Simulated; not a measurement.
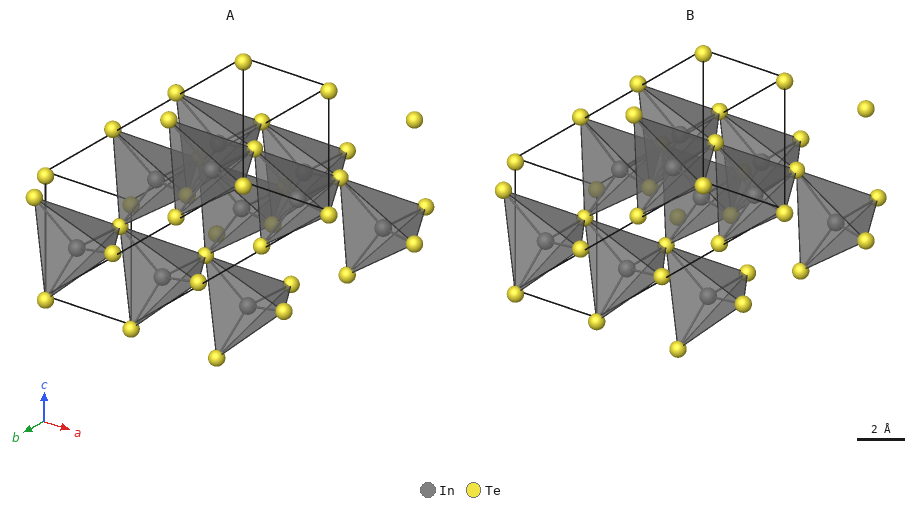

Two geometries of crystalline In$_{2}$Te$_{3}$ (built on the database structure type) at its r2SCAN-relaxed geometry: one is the relaxed structure, the other was perturbed away from it. The picture is a polyhedral view of the conventional cell (2 times the calculation's cell), repeated 2 × 1 × 1 with one cell outlined, seen from a free direction. Lengths and directions refer to the drawn axes.

Method: DFT, r2SCAN, plane waves, PAW. Settings: plane-wave cutoff 500 eV; k-point mesh 8 × 8 × 8; occupations fixed; no spin polarisation.

> Which one is perturbed?

Structure A is the perturbed one. The cell is strained by −6.0 % along c and +5.2 % across it (volume +4.2 %). The atoms and the free axis were relaxed with r2SCAN under that strain, and this is a single point on that geometry. Near-neighbour distances before and after: In–Te 2.862 → 2.896 Å, In–Te 2.738 → 2.754 Å, In–Te 2.838 → 2.847 Å. The space group stays Imm2 (No. 44). It costs 20.7 meV per atom. The pressure goes from 0.0 to −1.0 GPa. The principal stresses (compression positive) are −1.1 GPa along b, −1.9 GPa along a, none along the third axis. The forces stay under 0.01 eV/Å.

Time and hardware: of two timed runs behind this (r2SCAN single point; inputs of 5 atoms), the shorter needed 18 s of wall time and the longer 21 s, on 4 threads of Intel Xeon 6975P-C (Granite Rapids). The hosts were shared, so the times are rough. The program was a development build.
